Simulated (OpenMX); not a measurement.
# TiNi (Pm-3m) in OpenMX: a series of runs

One crystal, TiNi, is run at these levels: PBE; tasks: single point.

All numbers are computed with OpenMX 3.8.5; they aren't measurements. Logs are shortened: lines on timing, memory, paths and dates and some standing lists are left out, and cuts for length are marked.

**1. The crystal as given**

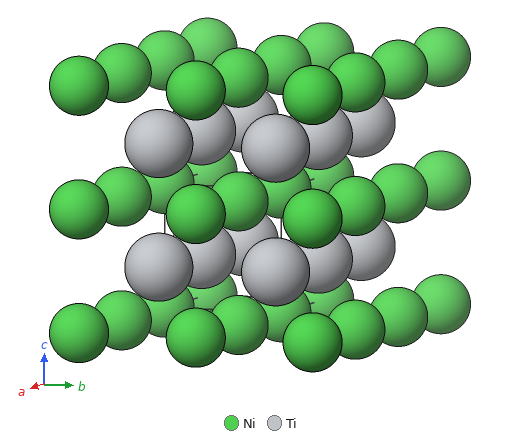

The structure, seen slightly off an axis (nickel green, titanium light grey).

The cell comes from a database or a generator and needn't be the stable form of this composition.

**2. Single point, PBE, collinear spin, ferromagnetic start**

TiNi.dat reads:

```
System.CurrrentDirectory             ./
System.Name                          TiNi
DATA.PATH                            ./DFT_DATA13
level.of.stdout                      1
level.of.fileout                     0
Species.Number                       2
<Definition.of.Atomic.Species
  Ni  Ni6.0H-s2p2d1          Ni_PBE13H
  Ti  Ti7.0-s2p2d1           Ti_PBE13
Definition.of.Atomic.Species>

Atoms.Number                         2
Atoms.SpeciesAndCoordinates.Unit     FRAC
<Atoms.SpeciesAndCoordinates
    1  Ni    0.0000000000    0.0000000000    0.0000000000   9.500  8.500
    2  Ti    0.5000000000    0.5000000000    0.5000000000   6.500  5.500
Atoms.SpeciesAndCoordinates>

Atoms.UnitVectors.Unit               Ang
<Atoms.UnitVectors
     2.9880661300    0.0000000000    0.0000000000
     0.0000000000    2.9880661300    0.0000000000
     0.0000000000    0.0000000000    2.9880661300
Atoms.UnitVectors>

scf.XcType                           GGA-PBE
scf.SpinPolarization                 on
scf.ElectronicTemperature            580.226
scf.energycutoff                     700.0
scf.maxIter                          160
scf.EigenvalueSolver                 band
scf.Kgrid                            7 7 7
scf.Mixing.Type                      rmm-diisk
scf.Init.Mixing.Weight               0.01
scf.Min.Mixing.Weight                0.001
scf.Max.Mixing.Weight                0.2
scf.Mixing.History                   40
scf.Mixing.StartPulay                15
scf.criterion                        1.0e-8
scf.stress.tensor                    on
MD.Type                              nomd
```

Potentials or basis: OpenMX 2013 PBE set, Ni6.0H-s2p2d1, Ti7.0-s2p2d1, grid cutoff 700 Ry.

Started as:

```console
> openmx TiNi.dat -nt 1 > TiNi.std
```

TiNi.out:

```text
Required cutoff energy (Ryd) for 3D-grids = 700.0000
      Used cutoff energy (Ryd) for 3D-grids = 713.1882, 713.1882, 713.1882
  Num. of grids of a-, b-, and c-axes = 48, 48, 48

  Num.Grid1.    48
  Num.Grid2.    48
  Num.Grid3.    48

  Cell_Volume =    180.039219556011 (Bohr^3)
  GridVol     =      0.001627958800 (Bohr^3)
  Cell vectors (bohr) of the grid cell (gtv)
    gtv_a =  0.117638046280,  0.000000000000,  0.000000000000
    gtv_b =  0.000000000000,  0.117638046280,  0.000000000000
    gtv_c =  0.000000000000,  0.000000000000,  0.117638046280
    |gtv_a| =  0.117638046280
    |gtv_b| =  0.117638046280
    |gtv_c| =  0.117638046280

***********************************************************

***********************************************************
                  SCF history at MD= 1
***********************************************************

   SCF=   1  NormRD=  1.000000000000  Uele= -41.740328255165
   SCF=   2  NormRD=  7.319018680198  Uele= -41.702276486373
   SCF=   3  NormRD=  7.294500731441  Uele= -41.699033026556
   SCF=   4  NormRD=  4.290372067216  Uele= -41.242009459979
   SCF=   5  NormRD=  4.477228970981  Uele= -41.732942724499
   SCF=   6  NormRD=  3.414241208295  Uele= -41.615186405708
   SCF=   7  NormRD=  2.845762979110  Uele= -41.691181619638
   SCF=   8  NormRD=  2.524110106801  Uele= -41.787415577461
   SCF=   9  NormRD=  2.145390050499  Uele= -41.790508817562
   SCF=  10  NormRD=  1.958922891328  Uele= -41.863942560791
[... 16 lines left out ...]
   SCF=  27  NormRD=  0.000389289344  Uele= -41.910847396171
   SCF=  28  NormRD=  0.000416749732  Uele= -41.910849187313
   SCF=  29  NormRD=  0.000012052115  Uele= -41.910789088645
   SCF=  30  NormRD=  0.000034738036  Uele= -41.910783498157
   SCF=  31  NormRD=  0.000027808137  Uele= -41.910784609220
   SCF=  32  NormRD=  0.000003805257  Uele= -41.910788453035
   SCF=  33  NormRD=  0.000001719849  Uele= -41.910788773789
   SCF=  34  NormRD=  0.000000276364  Uele= -41.910788994597
   SCF=  35  NormRD=  0.000000039922  Uele= -41.910789029720
   SCF=  36  NormRD=  0.000000007592  Uele= -41.910789036512

***********************************************************
        Total energy (Hartree) at MD = 1
***********************************************************

  Uele.        -41.910789036512

  Ukin.        107.424517015438
  UH0.       -2695.758465651250
  UH1.           0.008103801729
  Una.        -105.431652697613
  Unl.         -11.922196840226
  Uxc0.        -13.695915048449
  Uxc1.        -13.695915048331
  Ucore.      2506.021756911952
  Uhub.          0.000000000000
  Ucs.           0.000000000000
  Uzs.           0.000000000000
  Uzo.           0.000000000000
  Uef.           0.000000000000
  UvdW           0.000000000000
  Utot.       -227.049767556750

  Note:
[... 19 lines left out ...]
  (see also PRB 72, 045121(2005) for the energy contributions)

  Chemical potential (Hartree)      -0.241983534434

***********************************************************
           Eigenvalues (Hartree) of SCF KS-eq.
***********************************************************

   Chemical Potential (Hatree) =  -0.24198353443438
   Number of States            =  29.99999999999995
   Eigenvalues
              Up-spin           Down-spin

   kloop=0
   k1=  -0.42857 k2=  -0.42857 k3=  -0.42857

    1   -4.04863026129152  -4.04863026130166
    2   -2.59597742887252  -2.59597742888384
    3   -2.59593567544070  -2.59593567545202
    4   -2.59593563722110  -2.59593563723242
    5   -2.35005980127495  -2.35005980101093
    6   -1.48191273441128  -1.48191273413975
[... 14 lines left out ...]
   21    0.07322975890593   0.07322975909607
   22    0.07323228367912   0.07323228386916
   [... 4 higher levels ...]

   kloop=1
   k1=  -0.42857 k2=  -0.42857 k3=  -0.28571

    1   -4.04921623773922  -4.04921623774937
    2   -2.59538764405680  -2.59538764406811
    3   -2.59532859679144  -2.59532859680276
    4   -2.59475430522368  -2.59475430523499
    5   -2.35034731140944  -2.35034731114543
    6   -1.48222069180385  -1.48222069153242
[... 14 lines left out ...]
   21    0.08129633902775   0.08129633912341
   22    0.13100279625140   0.13100279639784
   [... 4 higher levels ...]

   [... 169 further k-points ...]

   kloop=171
   k1=   0.00000 k2=  -0.00000 k3=   0.00000

    1   -4.04870865322384  -4.04870865323399
    2   -2.59152308991459  -2.59152308992587
    3   -2.59152308069485  -2.59152308070614
    4   -2.59152305103839  -2.59152305104967
    5   -2.35310424066395  -2.35310424039980
    6   -1.47353402721966  -1.47353402694965
[... 14 lines left out ...]
   21    0.13277146260388   0.13277146264168
   22    0.13277147041445   0.13277147045247
   [... 4 higher levels ...]

***********************************************************
                   Mulliken populations
***********************************************************

  Total spin moment (muB)   0.000000008

                    Up spin      Down spin     Sum           Diff
      1   Ni      9.058858230  9.058858230  18.117716460  -0.000000000
      2   Ti      5.941141774  5.941141766  11.882283540   0.000000008

 Sum of MulP: up   =    15.00000 down          =    15.00000
              total=    30.00000 ideal(neutral)=    30.00000

  Decomposed Mulliken populations

    1   Ni          Up spin      Down spin     Sum           Diff
            multiple
  s           0    0.999041220  0.999041220   1.998082439  -0.000000000
   sum over m      0.999041220  0.999041220   1.998082439  -0.000000000
  s           1    0.512553593  0.512553594   1.025107187  -0.000000000
   sum over m      0.512553593  0.512553594   1.025107187  -0.000000000
   sum over m+mul  1.511594813  1.511594813   3.023189626  -0.000000000
  px          0    0.998520699  0.998520699   1.997041398  -0.000000000
  py          0    0.998520696  0.998520696   1.997041392  -0.000000000
  pz          0    0.998520696  0.998520696   1.997041393  -0.000000000
   sum over m      2.995562092  2.995562092   5.991124184  -0.000000000
  px          1    0.047462799  0.047462799   0.094925598  -0.000000000
  py          1    0.047463001  0.047463001   0.094926003  -0.000000000
  pz          1    0.047462968  0.047462968   0.094925936  -0.000000000
   sum over m      0.142388769  0.142388769   0.284777538  -0.000000000
   sum over m+mul  3.137950861  3.137950861   6.275901721  -0.000000000
  d3z^2-r^2   0    0.871416211  0.871416211   1.742832421   0.000000000
  dx^2-y^2    0    0.871416289  0.871416288   1.742832577   0.000000000
  dxy         0    0.888826685  0.888826685   1.777653370  -0.000000000
  dxz         0    0.888826670  0.888826670   1.777653340  -0.000000000
  dyz         0    0.888826702  0.888826702   1.777653404  -0.000000000
   sum over m      4.409312556  4.409312556   8.818625112   0.000000000
   sum over m+mul  4.409312556  4.409312556   8.818625112   0.000000000

    2   Ti          Up spin      Down spin     Sum           Diff
            multiple
  s           0    0.990698772  0.990698772   1.981397544   0.000000000
   sum over m      0.990698772  0.990698772   1.981397544   0.000000000
  s           1    0.355253464  0.355253464   0.710506927   0.000000000
   sum over m      0.355253464  0.355253464   0.710506927   0.000000000
   sum over m+mul  1.345952236  1.345952235   2.691904471   0.000000000
  px          0    0.988695426  0.988695426   1.977390852   0.000000000
  py          0    0.988695492  0.988695492   1.977390984   0.000000000
  pz          0    0.988695486  0.988695486   1.977390972   0.000000000
   sum over m      2.966086404  2.966086404   5.932172808   0.000000000
  px          1    0.061321102  0.061321102   0.122642203  -0.000000000
  py          1    0.061321403  0.061321403   0.122642805  -0.000000000
  pz          1    0.061321382  0.061321382   0.122642764  -0.000000000
   sum over m      0.183963886  0.183963887   0.367927773  -0.000000000
   sum over m+mul  3.150050291  3.150050291   6.300100581  -0.000000000
  d3z^2-r^2   0    0.252828291  0.252828288   0.505656579   0.000000003
  dx^2-y^2    0    0.252828523  0.252828520   0.505657043   0.000000003
  dxy         0    0.313160603  0.313160603   0.626321206   0.000000000
  dxz         0    0.313160584  0.313160583   0.626321167   0.000000000
  dyz         0    0.313161247  0.313161246   0.626322493   0.000000000
   sum over m      1.445139248  1.445139240   2.890278488   0.000000008
   sum over m+mul  1.445139248  1.445139240   2.890278488   0.000000008

***********************************************************
       xyz-coordinates (Ang) and forces (Hartree/Bohr)
***********************************************************

<coordinates.forces
  2
    1    Ni     0.00000   0.00000   0.00000   0.000000000115 -0.000000000000  0.000000000000
    2    Ti     1.49403   1.49403   1.49403  -0.000000000115  0.000000000000  0.000000000000
coordinates.forces>

***********************************************************
       Fractional coordinates of the final structure
***********************************************************

     1     Ni     0.00000000000000   0.00000000000000   0.00000000000000
     2     Ti     0.50000000000000   0.50000000000000   0.50000000000000
```

It took 3.5 min on 1 thread of Arm Neoverse V2, shared host; peak memory 1.4 GiB.

Results:

```yaml
Free_energy: -6178.3589 eV
Pressure: 4.3 GPa
Band_gap_on_the_k_mesh: none (metal or under the smearing width)
Net_moment: 0.00 μB per cell
Mulliken_charges: Ni -0.12; Ti +0.12 e
```

Levels at points of the mesh, in eV from the Fermi level:
Spin up:
```
           k point  band 12  band 13  band 14  band 15  band 16  band 17
(0.00, 0.00, 0.00)    -2.04    -2.04    -2.04     0.43     0.43     2.45
```
Spin down:
```
           k point  band 11  band 12  band 13  band 14  band 15  band 16  band 17  band 18
(0.00, 0.00, 0.00)    -3.91    -2.04    -2.04    -2.04     0.43     0.43     2.45     2.45
```

Caveat: the transition metal has a single d function, too few for pressures, volumes and moments; Mulliken charges move with the basis; the basis of atomic orbitals isn't converged, which shifts pressures, moduli and gaps.

(Part 1 of 2 ends here.)
